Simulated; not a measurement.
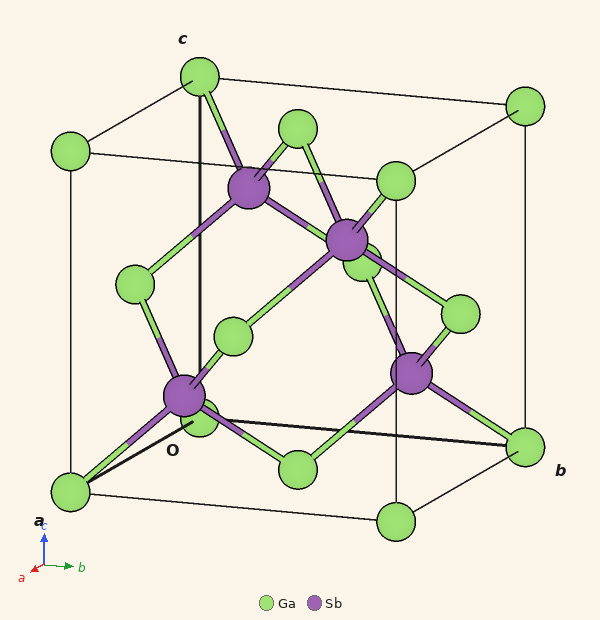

For GaSb, the end point of a relaxation with DFT PBE, scalar-relativistic, plane waves, PAW: one unit cell is drawn above. Symmetry computed with spglib at a tolerance of 0.002 Å; standard conventional cell.

```xyz
8
Lattice="6.2155 0.0000 0.0000 0.0000 6.2155 0.0000 0.0000 0.0000 6.2155" Properties=species:S:1:pos:R:3 pbc="T T T"
Ga    0.0000    0.0000    0.0000
Sb    1.5539    4.6616    1.5539
Ga    0.0000    3.1077    3.1077
Sb    1.5539    1.5539    4.6616
Ga    3.1077    0.0000    3.1077
Sb    4.6616    4.6616    4.6616
Ga    3.1077    3.1077    0.0000
Sb    4.6616    1.5539    1.5539
```

What is its point group?

Answer. -43m (Td), order 24, cubic system: three −4 axes, four threefold axes, six mirror planes.

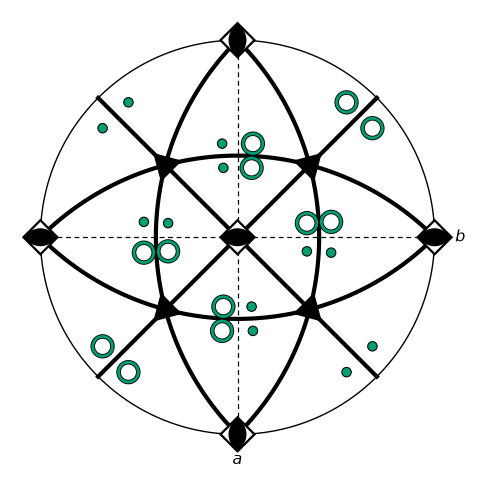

Stereographic projection: filled dots lie in the upper hemisphere, open rings in the lower; heavy lines are mirror planes (a heavy rim: a mirror in the plane of the page); lens, triangle, square and hexagon are 2-, 3-, 4- and 6-fold axes, a lens in an open square is −4, a triangle in an open hexagon −6; thin dashed diameters join the ends of axes that lie in the page; a small open circle marks inversion. The poles are one general form. The c axis points at the viewer.

What does this class allow?

Answer. Class -43m is not centrosymmetric; not polar, but piezoelectricity is allowed; it is not chiral. Its Laue class is m-3m.

The PBE cell relaxation behind this (8 atoms in its input) took 51 s (wall time) on one thread of Intel Xeon Platinum 8375C (Ice Lake), with a peak memory of 0.64 GiB. The command was `dft run input.yaml --threads 1 --pin off --max-ram 2560MiB --backend cpu --events-out ev --progress --plain --runs-dir out`. The host was shared, so the time is rough. The program was a development build.
